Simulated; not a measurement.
System: Cu3N, space group Pm-3m (No. 221), 4 atoms in the cell.

Space group Pm-3m (No. 221). a = 3.807 Å, b = 3.807 Å, c = 3.807 Å, α = 90.00°, β = 90.00°, γ = 90.00°
```
atom  site  symmetry       x       y       z
  Cu    3d    4/mm.m  0.0000  0.0000  0.5000
   N    1a      m-3m  0.0000  0.0000  0.0000
```

Computed with an electronic-structure code: LDA, built-in PAW, no spin polarisation, no spin-orbit coupling, 7×7×7 k mesh, 420 eV cutoff, Fermi-Dirac smearing of 0.05 eV.

Predict the main features of the band structure. The path is Γ–X–M–Γ–R–X|M–R.

The material is gapped. The gap along this path is 0.20 eV and indirect, from the valence-band top at R to the conduction-band bottom at M; the smallest direct gap is 0.72 eV, between M and R. Three bands meet at the valence-band top at R: it is triply degenerate (spin aside). The top valence band spans 1.8 eV and the lowest conduction band 2.6 eV. The direct gaps are 0.78 eV at R, 2.84 eV at Γ and 3.01 eV at X.

The PAW data sets were made with another functional. LDA, GGA and most meta-GGA functionals understate gaps. The cell is at −9 GPa in this functional.

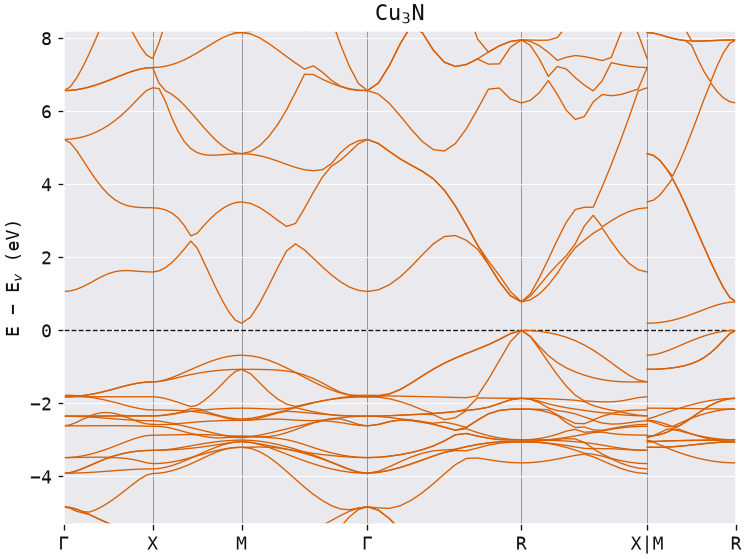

Band structure. Energies are counted from the top of the valence band.

A run of the LDA band structure behind this (4 atoms in its input) took 7.5 s (wall time) on one thread of Intel Xeon at 2.3 GHz, with a peak memory of 0.38 GiB. Launch command: `dft run input.yaml --threads 1 --pin off --max-ram 3584MiB --backend cpu --events-out ev --progress --plain --runs-dir out`. The host was shared, and the program was a development build.
